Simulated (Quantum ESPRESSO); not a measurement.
## Molecular dynamics of C (part 2 of 2)

The same run, continued: C (2 atoms in the cell); Kohn-Sham DFT of a periodic cell, PW91, GBRV 1.5 PBE, no spin polarisation (Quantum ESPRESSO 7.5); cutoff 612.26 eV, 11×11×11 k-mesh, methfessel-paxton of 0.05 eV. The structure derives from an entry of the Crystallography Open Database.

Geometry of the input (Å; fractional positions):
```
0.0000  1.7834  1.7834
1.7834  0.0000  1.7834
1.7834  1.7834  0.0000
C  0.7478  0.7531  0.7542
C  0.4893  0.4986  0.4936
```

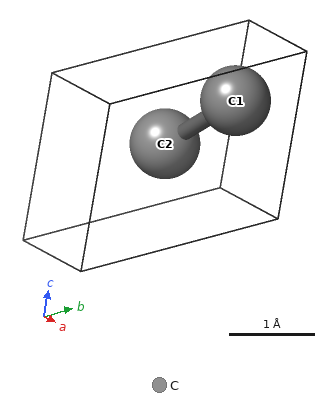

*The geometry at step 10 of the log (ball-and-stick view of the cell of the calculation, seen slightly off an axis; atoms are numbered from 1 in the order of the input).*

Output, continued:
```
     kinetic energy (Ekin) =           0.02641001 Ry
     temperature           =        2779.87405980 K
     Ekin + Etot (const)   =         -22.96135527 Ry

     Linear momentum :   -0.0000000000    0.0000000000    0.0000000000

     second order wave-functions extrapolation
     second order charge density extrapolation

     Self-consistent Calculation

     iteration #  1     ecut=    45.00 Ry     beta= 0.50
     Davidson diagonalization with overlap
     ethr =  1.00E-06,  avg # of iterations =  6.7

     Threshold (ethr) on eigenvalues was too large:
     Diagonalizing with lowered threshold

     Davidson diagonalization with overlap
     ethr =  6.22E-08,  avg # of iterations =  1.4

     total energy              =     -22.98890199 Ry
     estimated scf accuracy    <       0.00000507 Ry

     iteration #  2     ecut=    45.00 Ry     beta= 0.50
     Davidson diagonalization with overlap
     ethr =  6.34E-08,  avg # of iterations =  1.0

     total energy              =     -22.98890263 Ry
     estimated scf accuracy    <       0.00000082 Ry

     iteration #  3     ecut=    45.00 Ry     beta= 0.50
     Davidson diagonalization with overlap
     ethr =  1.03E-08,  avg # of iterations =  1.1

     total energy              =     -22.98890277 Ry
     estimated scf accuracy    <       0.00000002 Ry

     iteration #  4     ecut=    45.00 Ry     beta= 0.50
     Davidson diagonalization with overlap
     ethr =  2.20E-10,  avg # of iterations =  1.8

     End of self-consistent calculation

     Number of k-points >= 100: set verbosity='high' to print the bands.

     the Fermi energy is    13.9532 ev

!    total energy              =     -22.98890279 Ry
     estimated scf accuracy    <          1.0E-09 Ry
     smearing contrib. (-TS)   =       0.00000000 Ry
     internal energy E=F+TS    =     -22.98890279 Ry

     convergence has been achieved in   4 iterations

     Forces acting on atoms (cartesian axes, Ry/au):

     atom    1 type  1   force =     0.02818960    0.02706962    0.02014468
     atom    2 type  1   force =    -0.02818960   -0.02706962   -0.02014468

     Total force =     0.062181     Total SCF correction =     0.000014

     Entering Dynamics:    iteration =    20
                           time      =   0.0387 pico-seconds

     Canonical sampling velocity rescaling

ATOMIC_POSITIONS (crystal)
C                0.7365654924        0.7478234921        0.7374381978
C                0.5004915076        0.5038425079        0.5103238022

     kinetic energy (Ekin) =           0.02618929 Ry
     temperature           =        2756.64149884 K
     Ekin + Etot (const)   =         -22.96271349 Ry

     Linear momentum :   -0.0000000000   -0.0000000000   -0.0000000000

     The maximum number of steps has been reached.

     End of molecular dynamics calculation

     diffusion coefficients :
     atom     1   D =       0.00000210 cm^2/s
     atom     2   D =       0.00000210 cm^2/s

     < D > =       0.00000210 cm^2/s

=------------------------------------------------------------------------------=
   JOB DONE.
=------------------------------------------------------------------------------=
```

Trajectory as extended XYZ (Å, eV, eV/Å), 20 frames, from step=0 to step=19:
```
2
Lattice="0.0000 1.7834 1.7834 1.7834 0.0000 1.7834 1.7834 1.7834 0.0000" Properties=species:S:1:pos:R:3:forces:R:3 step=0 time_fs=0.0 energy=-312.75396 temperature=1517.8
C     2.6879    2.6785    2.6766   -0.9003  -1.1848  -0.7483
C     1.7695    1.7528    1.7618    0.9003   1.1848   0.7483
2
Lattice="0.0000 1.7834 1.7834 1.7834 0.0000 1.7834 1.7834 1.7834 0.0000" Properties=species:S:1:pos:R:3:forces:R:3 step=1 time_fs=1.9 energy=-312.65451 temperature=384.8
C     2.6981    2.6978    2.6790   -1.4996  -2.5095  -0.6331
C     1.7593    1.7335    1.7593    1.4996   2.5095   0.6331
2
Lattice="0.0000 1.7834 1.7834 1.7834 0.0000 1.7834 1.7834 1.7834 0.0000" Properties=species:S:1:pos:R:3:forces:R:3 step=2 time_fs=3.9 energy=-312.60505 temperature=39.4
C     2.7013    2.7050    2.6790   -1.6876  -2.9961  -0.4856
C     1.7561    1.7264    1.7593    1.6876   2.9961   0.4856
2
Lattice="0.0000 1.7834 1.7834 1.7834 0.0000 1.7834 1.7834 1.7834 0.0000" Properties=species:S:1:pos:R:3:forces:R:3 step=3 time_fs=5.8 energy=-312.61606 temperature=195.9
C     2.6998    2.7041    2.6775   -1.6191  -2.9646  -0.4146
C     1.7576    1.7272    1.7608    1.6191   2.9646   0.4146
2
Lattice="0.0000 1.7834 1.7834 1.7834 0.0000 1.7834 1.7834 1.7834 0.0000" Properties=species:S:1:pos:R:3:forces:R:3 step=4 time_fs=7.7 energy=-312.69614 temperature=387.2
C     2.6922    2.6936    2.6734   -1.1823  -2.2905  -0.3525
C     1.7652    1.7377    1.7649    1.1823   2.2905   0.3525
2
Lattice="0.0000 1.7834 1.7834 1.7834 0.0000 1.7834 1.7834 1.7834 0.0000" Properties=species:S:1:pos:R:3:forces:R:3 step=5 time_fs=9.7 energy=-312.76273 temperature=978.3
C     2.6839    2.6802    2.6698   -0.6555  -1.3621  -0.2717
C     1.7735    1.7511    1.7685    0.6555   1.3621   0.2717
2
Lattice="0.0000 1.7834 1.7834 1.7834 0.0000 1.7834 1.7834 1.7834 0.0000" Properties=species:S:1:pos:R:3:forces:R:3 step=6 time_fs=11.6 energy=-312.79594 temperature=1531.8
C     2.6732    2.6618    2.6651    0.1025  -0.0241  -0.0095
C     1.7842    1.7695    1.7732   -0.1025   0.0241   0.0095
2
Lattice="0.0000 1.7834 1.7834 1.7834 0.0000 1.7834 1.7834 1.7834 0.0000" Properties=species:S:1:pos:R:3:forces:R:3 step=7 time_fs=13.5 energy=-312.74927 temperature=978.1
C     2.6614    2.6412    2.6599    1.0270   1.5377   0.5099
C     1.7960    1.7902    1.7784   -1.0270  -1.5377  -0.5099
2
Lattice="0.0000 1.7834 1.7834 1.7834 0.0000 1.7834 1.7834 1.7834 0.0000" Properties=species:S:1:pos:R:3:forces:R:3 step=8 time_fs=15.5 energy=-312.66359 temperature=359.6
C     2.6537    2.6268    2.6566    1.6906   2.6356   0.9759
C     1.8037    1.8045    1.7817   -1.6906  -2.6356  -0.9759
2
Lattice="0.0000 1.7834 1.7834 1.7834 0.0000 1.7834 1.7834 1.7834 0.0000" Properties=species:S:1:pos:R:3:forces:R:3 step=9 time_fs=17.4 energy=-312.61584 temperature=7.9
C     2.6510    2.6203    2.6562    1.9232   3.1152   1.1229
C     1.8064    1.8110    1.7821   -1.9232  -3.1152  -1.1229
2
Lattice="0.0000 1.7834 1.7834 1.7834 0.0000 1.7834 1.7834 1.7834 0.0000" Properties=species:S:1:pos:R:3:forces:R:3 step=10 time_fs=19.4 energy=-312.65600 temperature=1862.8
C     2.6544    2.6241    2.6593    1.5959   2.8030   0.7896
C     1.8030    1.8073    1.7791   -1.5959  -2.8030  -0.7896
2
Lattice="0.0000 1.7834 1.7834 1.7834 0.0000 1.7834 1.7834 1.7834 0.0000" Properties=species:S:1:pos:R:3:forces:R:3 step=11 time_fs=21.3 energy=-312.77437 temperature=3653.6
C     2.6722    2.6465    2.6730    0.1181   1.1056  -0.5793
C     1.7852    1.7849    1.7653   -0.1181  -1.1056   0.5793
2
Lattice="0.0000 1.7834 1.7834 1.7834 0.0000 1.7834 1.7834 1.7834 0.0000" Properties=species:S:1:pos:R:3:forces:R:3 step=12 time_fs=23.2 energy=-312.72442 temperature=3683.0
C     2.6931    2.6758    2.6873   -1.2224  -0.8590  -1.5208
C     1.7643    1.7556    1.7510    1.2224   0.8590   1.5208
2
Lattice="0.0000 1.7834 1.7834 1.7834 0.0000 1.7834 1.7834 1.7834 0.0000" Properties=species:S:1:pos:R:3:forces:R:3 step=13 time_fs=25.2 energy=-312.53306 temperature=1464.8
C     2.7114    2.7039    2.6976   -2.0509  -2.5343  -1.6649
C     1.7461    1.7274    1.7407    2.0509   2.5343   1.6649
2
Lattice="0.0000 1.7834 1.7834 1.7834 0.0000 1.7834 1.7834 1.7834 0.0000" Properties=species:S:1:pos:R:3:forces:R:3 step=14 time_fs=27.1 energy=-312.38771 temperature=212.9
C     2.7204    2.7197    2.7012   -2.3523  -3.4124  -1.4037
C     1.7370    1.7116    1.7371    2.3523   3.4124   1.4037
2
Lattice="0.0000 1.7834 1.7834 1.7834 0.0000 1.7834 1.7834 1.7834 0.0000" Properties=species:S:1:pos:R:3:forces:R:3 step=15 time_fs=29.0 energy=-312.36762 temperature=60.1
C     2.7209    2.7227    2.7000   -2.3711  -3.6296  -1.2388
C     1.7365    1.7086    1.7383    2.3711   3.6296   1.2388
2
Lattice="0.0000 1.7834 1.7834 1.7834 0.0000 1.7834 1.7834 1.7834 0.0000" Properties=species:S:1:pos:R:3:forces:R:3 step=16 time_fs=31.0 energy=-312.44944 temperature=1214.1
C     2.7146    2.7171    2.6942   -2.1751  -3.4685  -1.0979
C     1.7428    1.7142    1.7441    2.1751   3.4685   1.0979
2
Lattice="0.0000 1.7834 1.7834 1.7834 0.0000 1.7834 1.7834 1.7834 0.0000" Properties=species:S:1:pos:R:3:forces:R:3 step=17 time_fs=32.9 energy=-312.64790 temperature=1189.6
C     2.6984    2.6981    2.6818   -1.4757  -2.4961  -0.8294
C     1.7590    1.7332    1.7565    1.4757   2.4961   0.8294
2
Lattice="0.0000 1.7834 1.7834 1.7834 0.0000 1.7834 1.7834 1.7834 0.0000" Properties=species:S:1:pos:R:3:forces:R:3 step=18 time_fs=34.8 energy=-312.76448 temperature=2779.9
C     2.6841    2.6790    2.6717   -0.6521  -1.2610  -0.4211
C     1.7733    1.7524    1.7666    0.6521   1.2610   0.4211
2
Lattice="0.0000 1.7834 1.7834 1.7834 0.0000 1.7834 1.7834 1.7834 0.0000" Properties=species:S:1:pos:R:3:forces:R:3 step=19 time_fs=36.8 energy=-312.77996 temperature=2756.6
C     2.6652    2.6525    2.6586    0.7248   0.6960   0.5179
C     1.7922    1.7788    1.7797   -0.7248  -0.6960  -0.5179
```

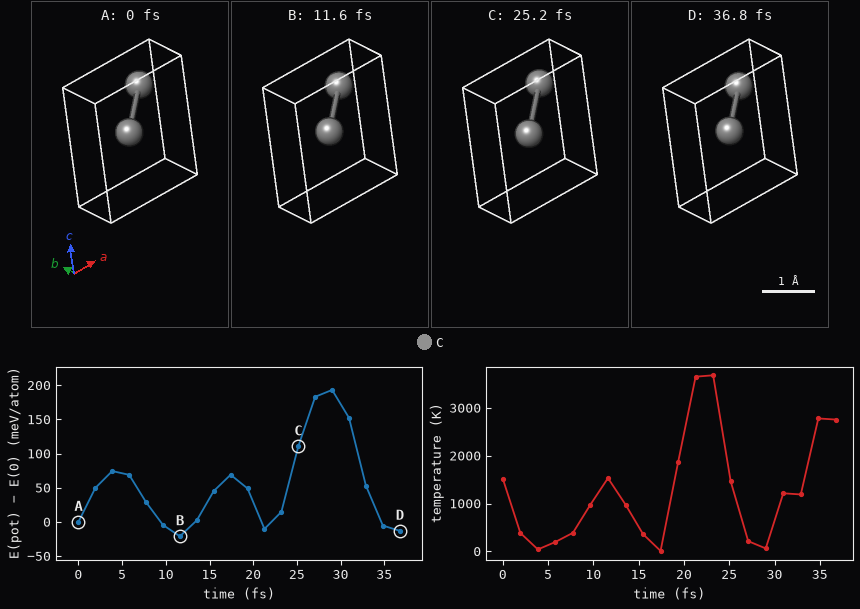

*Frames of the molecular dynamics (ball-and-stick, reduced simulation cell, seen slightly off an axis) above the curves, on which the letters mark them.*

The trajectory kept here has 20 frames over 36.767 fs. The temperature starts at 1518 K, ranges from 8 to 3683 K and averages 1888 K over the second half. The potential energy ends 13.0 meV/atom below its first value. With the common drift removed, the root-mean-square displacement is 0.04 Å.

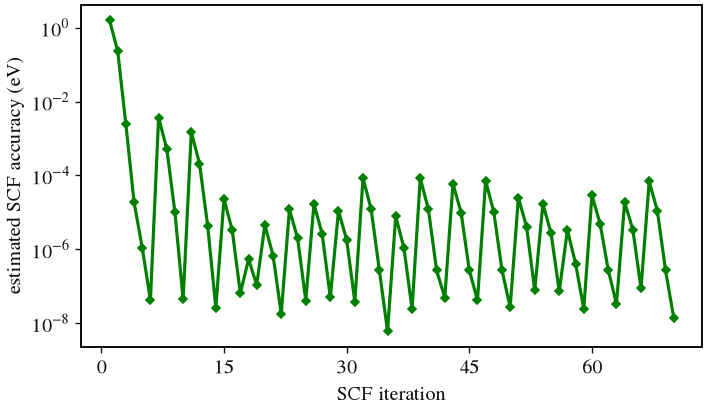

*Convergence of the self-consistent field: estimated SCF accuracy against the iteration.*

The field takes 70 iterations in all.

Summary:

```tsv
quantity	value
outcome	finished
mean temperature over the second half	1888 K
trajectory	20 frames kept, 36.767 fs
space group of the start (tolerance 0.01 Å)	C2/m (12)
electrons treated	8
potential energy (free energy of the electrons) (last step)	−312.7800 eV
Fermi energy (last step)	13.953 eV
gap on the k-point mesh (last step)	3.84 eV
final volume (last step)	11.34 Å³
largest force (length of the vector) (last step)	1.130 eV/Å
wall time	4.6 min
peak memory	0.07 GiB
```

Notes:

Further notes kept with the run: potentials made for another functional. Points of doubt noted for this run: potentials made for another functional. So short a trajectory is not equilibrated.

Hardware: one thread of Intel Xeon at 2.8 GHz (Skylake/Cascade Lake). The host was shared with other jobs.
